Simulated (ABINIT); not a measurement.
## Bi: geometry relaxation (part 2 of 2)

Bi (Im-3m, 1 atom in the cell); Kohn-Sham DFT of a periodic cell, LDA, PseudoDojo NC SR LDA v0.4.1 standard, no spin polarisation (ABINIT 10.8.3); cutoff 952.4 eV, 7×7×7 k-mesh, fermi-dirac of 0.05 eV. The structure derives from a Materials Project entry.

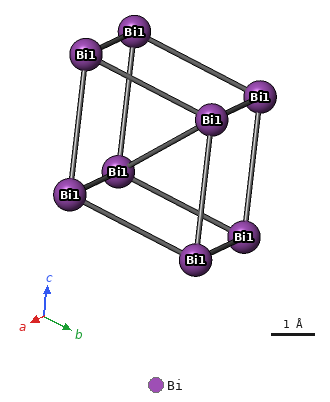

Figure 1. The geometry at step 2 of the log (ball-and-stick view of the cell of the calculation, seen slightly off an axis; atoms are numbered from 1 in the order of the input).

**Log, continued**
```
 Cartesian coordinates (xcart) [bohr]
  0.00000000000000E+00  0.00000000000000E+00  0.00000000000000E+00
 Reduced coordinates (xred)
  0.00000000000000E+00  0.00000000000000E+00  0.00000000000000E+00
 Cartesian forces (fcart) [Ha/bohr]; max,rms= 0.00000E+00 0.00000E+00 (free atoms)
 -0.00000000000000E+00 -0.00000000000000E+00 -0.00000000000000E+00
 Gradient of E wrt nuclear positions in reduced coordinates (gred)
 -0.00000000000000E+00 -0.00000000000000E+00 -0.00000000000000E+00
 Scale of Primitive Cell (acell) [bohr]
  6.47022854543118E+00  6.47022854543118E+00  6.47022854543118E+00
 Real space primitive translations (rprimd) [bohr]
 -3.73558819242309E+00  3.73558819242309E+00  3.73558819242309E+00
  3.73558819242309E+00 -3.73558819242309E+00  3.73558819242309E+00
  3.73558819242309E+00  3.73558819242309E+00 -3.73558819242309E+00
 Unitary Cell Volume (ucvol) [Bohr^3]=  2.08514842006949E+02
 Angles (23,13,12)= [degrees]
  1.09471220634491E+02  1.09471220634491E+02  1.09471220634491E+02
 Lengths [Bohr]
  6.47022854543118E+00  6.47022854543118E+00  6.47022854543118E+00
 Stress tensor in cartesian coordinates (strten) [Ha/bohr^3]
  6.53633473515648E-05  0.00000000000000E+00  0.00000000000000E+00
  0.00000000000000E+00  6.53633473515682E-05  0.00000000000000E+00
  0.00000000000000E+00  0.00000000000000E+00  6.53633473515613E-05
 Total energy (etotal) [Ha]= -8.19154049135743E+01

 Difference of energy with previous step (new-old):
           Absolute (Ha)=-1.05678E-04
           Relative     =-1.29009E-06

--- Iteration: ( 3/50) Internal Cycle: (1/1)
--------------------------------------------------------------------------------

---SELF-CONSISTENT-FIELD CONVERGENCE--------------------------------------------

--- !BeginCycle
iteration_state: {dtset: 1, itime: 3, icycle: 1, }
solver: {iscf: 7, nstep: 80, nline: 4, wfoptalg: 0, }
tolerances: {tolvrs: 1.00E-12, }
...

     iter   Etot(hartree)      deltaE(h)  residm     vres2
 ETOT  1  -81.910444690665    -8.191E+01 5.033E-04 6.646E+01
 ETOT  2  -81.915484182770    -5.039E-03 1.987E-05 8.238E-01
 ETOT  3  -81.915616504809    -1.323E-04 6.431E-06 1.602E-01
 ETOT  4  -81.915631595769    -1.509E-05 1.882E-06 6.341E-04
 ETOT  5  -81.915631656553    -6.078E-08 6.735E-07 3.562E-06
 ETOT  6  -81.915631656768    -2.143E-10 9.076E-07 2.074E-08
 ETOT  7  -81.915631656768    -8.100E-13 3.818E-07 1.298E-10
 ETOT  8  -81.915631656769    -9.663E-13 5.547E-07 4.154E-13

 At SCF step    8       vres2   =  4.15E-13 < tolvrs=  1.00E-12 =>converged.

 Cartesian components of stress tensor (hartree/bohr^3)
  sigma(1 1)= -4.16680828E-06  sigma(3 2)=  0.00000000E+00
  sigma(2 2)= -4.16680828E-06  sigma(3 1)=  0.00000000E+00
  sigma(3 3)= -4.16680828E-06  sigma(2 1)=  0.00000000E+00

--- !ResultsGS
iteration_state: {dtset: 1, itime: 3, icycle: 1, }
comment   : Summary of ground state results
lattice_vectors:
- [ -3.6924299,   3.6924299,   3.6924299, ]
- [  3.6924299,  -3.6924299,   3.6924299, ]
- [  3.6924299,   3.6924299,  -3.6924299, ]
lattice_lengths: [   6.39548,    6.39548,    6.39548, ]
lattice_angles: [109.471, 109.471, 109.471, ] # degrees, (23, 13, 12)
lattice_volume:   2.0137093E+02
convergence: {deltae: -9.663E-13, res2:  4.154E-13, residm:  5.547E-07, diffor: null, }
etotal    :  -8.19156317E+01
entropy   :   0.00000000E+00
fermie    :   2.37001953E-01
cartesian_stress_tensor: # hartree/bohr^3
- [ -4.16680828E-06,   0.00000000E+00,   0.00000000E+00, ]
- [  0.00000000E+00,  -4.16680828E-06,   0.00000000E+00, ]
- [  0.00000000E+00,   0.00000000E+00,  -4.16680828E-06, ]
pressure_GPa:   1.2259E-01
xred      :
- [  0.0000E+00,   0.0000E+00,   0.0000E+00, Bi]
cartesian_forces: # hartree/bohr
- [ -0.00000000E+00,  -0.00000000E+00,  -0.00000000E+00, ]
force_length_stats: {min:   0.00000000E+00, max:   0.00000000E+00, mean:   0.00000000E+00, }
...

 Integrated electronic density in atomic spheres:
 ------------------------------------------------
 Atom  Sphere_radius  Integrated_density
    1        2.00000         10.76035491

---OUTPUT-----------------------------------------------------------------------

 Cartesian coordinates (xcart) [bohr]
  0.00000000000000E+00  0.00000000000000E+00  0.00000000000000E+00
 Reduced coordinates (xred)
  0.00000000000000E+00  0.00000000000000E+00  0.00000000000000E+00
 Cartesian forces (fcart) [Ha/bohr]; max,rms= 0.00000E+00 0.00000E+00 (free atoms)
 -0.00000000000000E+00 -0.00000000000000E+00 -0.00000000000000E+00
 Gradient of E wrt nuclear positions in reduced coordinates (gred)
 -0.00000000000000E+00 -0.00000000000000E+00 -0.00000000000000E+00
 Scale of Primitive Cell (acell) [bohr]
  6.39547619370135E+00  6.39547619370135E+00  6.39547619370135E+00
 Real space primitive translations (rprimd) [bohr]
 -3.69242990202932E+00  3.69242990202932E+00  3.69242990202932E+00
  3.69242990202932E+00 -3.69242990202932E+00  3.69242990202932E+00
  3.69242990202932E+00  3.69242990202932E+00 -3.69242990202932E+00
 Unitary Cell Volume (ucvol) [Bohr^3]=  2.01370926973534E+02
 Angles (23,13,12)= [degrees]
  1.09471220634491E+02  1.09471220634491E+02  1.09471220634491E+02
 Lengths [Bohr]
  6.39547619370135E+00  6.39547619370135E+00  6.39547619370135E+00
 Stress tensor in cartesian coordinates (strten) [Ha/bohr^3]
 -4.16680828451560E-06  0.00000000000000E+00  0.00000000000000E+00
  0.00000000000000E+00 -4.16680828451560E-06  0.00000000000000E+00
  0.00000000000000E+00  0.00000000000000E+00 -4.16680828452254E-06
 Total energy (etotal) [Ha]= -8.19156316567693E+01

 Difference of energy with previous step (new-old):
           Absolute (Ha)=-2.26743E-04
           Relative     =-2.76801E-06

--- Iteration: ( 4/50) Internal Cycle: (1/1)
--------------------------------------------------------------------------------

---SELF-CONSISTENT-FIELD CONVERGENCE--------------------------------------------

--- !BeginCycle
iteration_state: {dtset: 1, itime: 4, icycle: 1, }
solver: {iscf: 7, nstep: 80, nline: 4, wfoptalg: 0, }
tolerances: {tolvrs: 1.00E-12, }
...

     iter   Etot(hartree)      deltaE(h)  residm     vres2
 ETOT  1  -81.915614331490    -8.192E+01 4.862E-07 2.303E-01
 ETOT  2  -81.915631941045    -1.761E-05 2.347E-07 2.893E-03
 ETOT  3  -81.915632415487    -4.744E-07 1.033E-07 5.516E-04
 ETOT  4  -81.915632467720    -5.223E-08 1.453E-07 2.149E-06
 ETOT  5  -81.915632467914    -1.939E-10 6.588E-08 1.316E-08
 ETOT  6  -81.915632467912     2.089E-12 9.943E-08 7.754E-11
 ETOT  7  -81.915632467915    -2.771E-12 4.219E-08 4.763E-13

 At SCF step    7       vres2   =  4.76E-13 < tolvrs=  1.00E-12 =>converged.

 Cartesian components of stress tensor (hartree/bohr^3)
  sigma(1 1)=  1.99713051E-07  sigma(3 2)=  0.00000000E+00
  sigma(2 2)=  1.99713051E-07  sigma(3 1)=  0.00000000E+00
  sigma(3 3)=  1.99713051E-07  sigma(2 1)=  0.00000000E+00

--- !ResultsGS
iteration_state: {dtset: 1, itime: 4, icycle: 1, }
comment   : Summary of ground state results
lattice_vectors:
- [ -3.6949328,   3.6949328,   3.6949328, ]
- [  3.6949328,  -3.6949328,   3.6949328, ]
- [  3.6949328,   3.6949328,  -3.6949328, ]
lattice_lengths: [   6.39981,    6.39981,    6.39981, ]
lattice_angles: [109.471, 109.471, 109.471, ] # degrees, (23, 13, 12)
lattice_volume:   2.0178070E+02
convergence: {deltae: -2.771E-12, res2:  4.763E-13, residm:  4.219E-08, diffor: null, }
etotal    :  -8.19156325E+01
entropy   :   0.00000000E+00
fermie    :   2.36135239E-01
cartesian_stress_tensor: # hartree/bohr^3
- [  1.99713051E-07,   0.00000000E+00,   0.00000000E+00, ]
- [  0.00000000E+00,   1.99713051E-07,   0.00000000E+00, ]
- [  0.00000000E+00,   0.00000000E+00,   1.99713051E-07, ]
pressure_GPa:  -5.8758E-03
xred      :
- [  0.0000E+00,   0.0000E+00,   0.0000E+00, Bi]
cartesian_forces: # hartree/bohr
- [ -0.00000000E+00,  -0.00000000E+00,  -0.00000000E+00, ]
force_length_stats: {min:   0.00000000E+00, max:   0.00000000E+00, mean:   0.00000000E+00, }
...

 Integrated electronic density in atomic spheres:
 ------------------------------------------------
 Atom  Sphere_radius  Integrated_density
    1        2.00000         10.76554593

---OUTPUT-----------------------------------------------------------------------

 Cartesian coordinates (xcart) [bohr]
  0.00000000000000E+00  0.00000000000000E+00  0.00000000000000E+00
 Reduced coordinates (xred)
  0.00000000000000E+00  0.00000000000000E+00  0.00000000000000E+00
 Cartesian forces (fcart) [Ha/bohr]; max,rms= 0.00000E+00 0.00000E+00 (free atoms)
 -0.00000000000000E+00 -0.00000000000000E+00 -0.00000000000000E+00
 Gradient of E wrt nuclear positions in reduced coordinates (gred)
 -0.00000000000000E+00 -0.00000000000000E+00 -0.00000000000000E+00
 Scale of Primitive Cell (acell) [bohr]
  6.39981137815280E+00  6.39981137815280E+00  6.39981137815280E+00
 Real space primitive translations (rprimd) [bohr]
 -3.69493282193935E+00  3.69493282193935E+00  3.69493282193935E+00
  3.69493282193935E+00 -3.69493282193935E+00  3.69493282193935E+00
  3.69493282193935E+00  3.69493282193935E+00 -3.69493282193935E+00
 Unitary Cell Volume (ucvol) [Bohr^3]=  2.01780703495202E+02
 Angles (23,13,12)= [degrees]
  1.09471220634491E+02  1.09471220634491E+02  1.09471220634491E+02
 Lengths [Bohr]
  6.39981137815280E+00  6.39981137815280E+00  6.39981137815280E+00
 Stress tensor in cartesian coordinates (strten) [Ha/bohr^3]
  1.99713050930139E-07  0.00000000000000E+00  0.00000000000000E+00
  0.00000000000000E+00  1.99713050937078E-07  0.00000000000000E+00
  0.00000000000000E+00  0.00000000000000E+00  1.99713050930139E-07
 Total energy (etotal) [Ha]= -8.19156324679149E+01

 Difference of energy with previous step (new-old):
           Absolute (Ha)=-8.11146E-07
           Relative     =-9.90221E-09

 At Broyd/MD step   4, gradients are converged :
  max grad (force/stress) = 1.9971E-05 < tolmxf= 2.0000E-05 ha/bohr (free atoms)

================================================================================

 ----iterations are completed or convergence reached----

 Mean square residual over all n,k,spin=   17.580E-11; max=  42.191E-09
 reduced coordinates (array xred) for    1 atoms
       0.000000000000      0.000000000000      0.000000000000
 rms dE/dt=  0.0000E+00; max dE/dt=  0.0000E+00; dE/dt below (all hartree)
    1       0.000000000000      0.000000000000      0.000000000000

 cartesian coordinates (angstrom) at end:
    1      0.00000000000000     0.00000000000000     0.00000000000000

 cartesian forces (hartree/bohr) at end:
    1     -0.00000000000000    -0.00000000000000    -0.00000000000000
 frms,max,avg= 0.0000000E+00 0.0000000E+00   0.000E+00  0.000E+00  0.000E+00 h/b

 cartesian forces (eV/Angstrom) at end:
    1     -0.00000000000000    -0.00000000000000    -0.00000000000000
 frms,max,avg= 0.0000000E+00 0.0000000E+00   0.000E+00  0.000E+00  0.000E+00 e/A
 length scales=  6.399811378153  6.399811378153  6.399811378153 bohr
              =  3.386634333099  3.386634333099  3.386634333099 angstroms
 Fermi (or HOMO) energy (hartree) =   0.23614   Average Vxc (hartree)=  -0.40749
 Eigenvalues (hartree) for nkpt=  20  k points:
 kpt#   1, nband= 12, wtk=  0.00292, kpt=  0.0000  0.0000  0.0000 (reduced coord)
  -0.60481   -0.60481   -0.60481   -0.59929   -0.59929   -0.27085    0.43386    0.43386
   0.43386    0.59336    0.64103    0.64103
      occupation numbers for kpt#   1
   2.00000    2.00000    2.00000    2.00000    2.00000    2.00000    0.00000    0.00000
   0.00000    0.00000    0.00000    0.00000
 prteigrs : prtvol=0 or 1, do not print more k-points.

--- !EnergyTerms
iteration_state     : {dtset: 1, itime: 4, icycle: 1, }
comment             : Components of total free energy in Hartree
kinetic             :  3.90473061094765E+01
hartree             :  1.49125197480122E+01
xc                  : -2.14099699883434E+01
Ewald energy        : -5.54020577368465E+01
psp_core            :  3.17480839905109E+00
local_psp           : -4.71385599142453E+01
non_local_psp       : -1.50993681845379E+01
internal            : -8.19153215674332E+01
'-kT*entropy'       : -3.10900481690958E-04
total_energy        : -8.19156324679149E+01
total_energy_eV     : -2.22903791466825E+03
band_energy         : -5.90134388311536E+00
...

 Cartesian components of stress tensor (hartree/bohr^3)
  sigma(1 1)=  1.99713051E-07  sigma(3 2)=  0.00000000E+00
  sigma(2 2)=  1.99713051E-07  sigma(3 1)=  0.00000000E+00
  sigma(3 3)=  1.99713051E-07  sigma(2 1)=  0.00000000E+00

-Cartesian components of stress tensor (GPa)         [Pressure= -5.8758E-03 GPa]
- sigma(1 1)=  5.87576082E-03  sigma(3 2)=  0.00000000E+00
- sigma(2 2)=  5.87576082E-03  sigma(3 1)=  0.00000000E+00
- sigma(3 3)=  5.87576082E-03  sigma(2 1)=  0.00000000E+00

== END DATASET(S) ==============================================================
================================================================================

 -outvars: echo values of variables after computation  --------
            acell      6.3998113782E+00  6.3998113782E+00  6.3998113782E+00 Bohr
           etotal     -8.1915632468E+01
            fcart     -0.0000000000E+00 -0.0000000000E+00 -0.0000000000E+00
            rprim     -5.7735026919E-01  5.7735026919E-01  5.7735026919E-01
                       5.7735026919E-01 -5.7735026919E-01  5.7735026919E-01
                       5.7735026919E-01  5.7735026919E-01 -5.7735026919E-01
           strten      1.9971305093E-07  1.9971305094E-07  1.9971305093E-07
                       0.0000000000E+00  0.0000000000E+00  0.0000000000E+00
 Calculation completed.
```

**Trajectory as extended XYZ (Å, eV, eV/Å), 4 frames, from step=0 to step=3**
```
1
Lattice="-1.9814 1.9814 1.9814 1.9814 -1.9814 1.9814 1.9814 1.9814 -1.9814" Properties=species:S:1:pos:R:3:forces:R:3 step=0 energy=-2229.02885
Bi    0.0000    0.0000    0.0000    0.0000   0.0000   0.0000
1
Lattice="-1.9768 1.9768 1.9768 1.9768 -1.9768 1.9768 1.9768 1.9768 -1.9768" Properties=species:S:1:pos:R:3:forces:R:3 step=1 energy=-2229.03172
Bi    0.0000    0.0000    0.0000    0.0000   0.0000   0.0000
1
Lattice="-1.9540 1.9540 1.9540 1.9540 -1.9540 1.9540 1.9540 1.9540 -1.9540" Properties=species:S:1:pos:R:3:forces:R:3 step=2 energy=-2229.03789
Bi    0.0000    0.0000    0.0000    0.0000   0.0000   0.0000
1
Lattice="-1.9553 1.9553 1.9553 1.9553 -1.9553 1.9553 1.9553 1.9553 -1.9553" Properties=species:S:1:pos:R:3:forces:R:3 step=3 energy=-2229.03791
Bi    0.0000    0.0000    0.0000    0.0000   0.0000   0.0000
```

This output came from the following input.

**Input**
```
# Pseudopotentials
pp_dirpath "./"
pseudos "Bi.upf"

# Structure
acell 3.4319383527 3.4319383527 3.4319383527 Angstrom
rprim
    -0.5773502692     0.5773502692     0.5773502692
     0.5773502692    -0.5773502692     0.5773502692
     0.5773502692     0.5773502692    -0.5773502692
ntypat 1
znucl 83
natom 1
typat 1
chkprim 0
chksymtnons 0
tolsym 1.0e-6
xred
            0.0            0.0            0.0

# Plane-wave basis
ecut 35.0
ecutsm 0.5

# k points
kptopt 1
ngkpt 7 7 7
nshiftk 1
shiftk 0.0 0.0 0.0

# Exchange and correlation
ixc 7

# Bands and occupations
nband 12
occopt 3
tsmear 0.05 eV

# SCF cycle
nstep 80
tolvrs 1.0e-12

# Output
iomode 3
prteig 0
prtebands 0
prtwf 0
prtden 0

# Relaxation
ionmov 2
optcell 2
ntime 50
tolmxf 2.0e-5
dilatmx 1.08
```

Command:
```bash
mpirun --bind-to none -np 4 abinit run.abi > log 2>&1
```

**Summary**

```csv
quantity,value
outcome,converged
space group (tolerance 0.01 Å),Im-3m (229)
electrons treated,15
free energy,−2229.0379 eV
Fermi energy,6.426 eV
gap on the k-point mesh,none (metallic)
pressure,−0.01 GPa
final volume,29.90 Å³
largest force (length of the vector) at the end,under 0.001 eV/Å
final cell,"a = 3.387 Å, b = 3.387 Å, c = 3.387 Å, α = 109.47°, β = 109.47°, γ = 109.47°"
hardware,"4 threads of Arm Neoverse V2, 24 GiB of memory available, shared host"
```

Spin–orbit coupling is left out, which matters for Bi.
